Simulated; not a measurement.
A periodic structure is given below.

```cif
data_structure
_symmetry_space_group_name_H-M 'P 1'
_symmetry_Int_Tables_number 1
_cell_length_a 6.6177
_cell_length_b 6.6177
_cell_length_c 6.6177
_cell_angle_alpha 90.000
_cell_angle_beta 90.000
_cell_angle_gamma 90.000
_cell_volume 289.82
loop_
_atom_site_label
_atom_site_type_symbol
_atom_site_fract_x
_atom_site_fract_y
_atom_site_fract_z
_atom_site_occupancy
Si1 Si 0.37500 0.50000 0.75000 1
Si2 Si 0.75000 0.37500 0.50000 1
Si3 Si 0.12500 0.50000 0.25000 1
Si4 Si 0.25000 0.12500 0.50000 1
Si5 Si 0.50000 0.75000 0.37500 1
Si6 Si 0.50000 0.25000 0.12500 1
N1 N 0.28328 0.28328 0.28328 1
N2 N 0.03328 0.96672 0.46672 1
N3 N 0.21672 0.71672 0.78328 1
N4 N 0.46672 0.03328 0.96672 1
N5 N 0.78328 0.21672 0.71672 1
N6 N 0.03328 0.03328 0.03328 1
N7 N 0.71672 0.78328 0.21672 1
N8 N 0.96672 0.46672 0.03328 1
Si7 Si 0.87500 0.00000 0.25000 1
Si8 Si 0.25000 0.87500 0.00000 1
Si9 Si 0.62500 0.00000 0.75000 1
Si10 Si 0.75000 0.62500 0.00000 1
Si11 Si 0.00000 0.25000 0.87500 1
Si12 Si 0.00000 0.75000 0.62500 1
N9 N 0.78328 0.78328 0.78328 1
N10 N 0.53328 0.46672 0.96672 1
N11 N 0.71672 0.21672 0.28328 1
N12 N 0.96672 0.53328 0.46672 1
N13 N 0.28328 0.71672 0.21672 1
N14 N 0.53328 0.53328 0.53328 1
N15 N 0.21672 0.28328 0.71672 1
N16 N 0.46672 0.96672 0.53328 1
```

Summarise the structure in words.

Answer. It has the composition Si3N4. The atoms follow space group I-43d (No. 220); the Bravais lattice is body-centred cubic. In the cell are 12 Si, 16 N, which makes 4 formula units. The polyhedra are SiN4 tetrahedra; they share corners. Si is coordinated by four N in a tetrahedral arrangement at 1.79 Å. About every N there are three Si in a trigonal planar arrangement at 1.79 Å. The bonds build a three-dimensional framework.

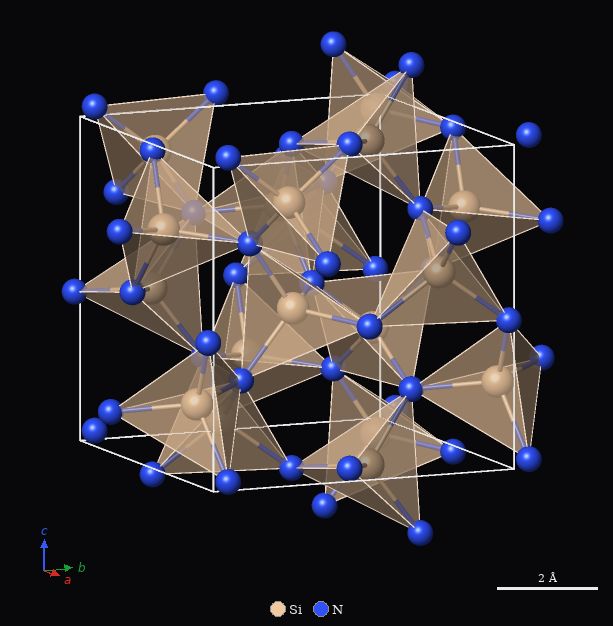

Polyhedral model, viewed slightly off an axis. The frame is the conventional unit cell; atoms at its boundary are shown with their periodic copies. Some neighbours outside the box are added.

It goes back to a structure as deposited in the Crystallography Open Database. The cell was then strained or its atoms displaced on purpose. The atoms were relaxed in a fixed cell with DFT PBE, scalar-relativistic, plane waves, PAW.

At this level of theory the cell isn't at rest (stretched, at -13 GPa), so its distances can differ from those at equilibrium, the more so the softer the solid.

Run time: the PBE relaxation behind this (14 atoms in its input) took 11 s on 4 threads of Intel Xeon at 2.7 GHz, with a peak memory of 0.51 GiB. Launch command: `dft run input.yaml --threads 4 --pin off --max-ram 10240MiB --backend cpu --events-out ev --progress --plain --runs-dir out`. The host was shared with other jobs. The program was a development build.
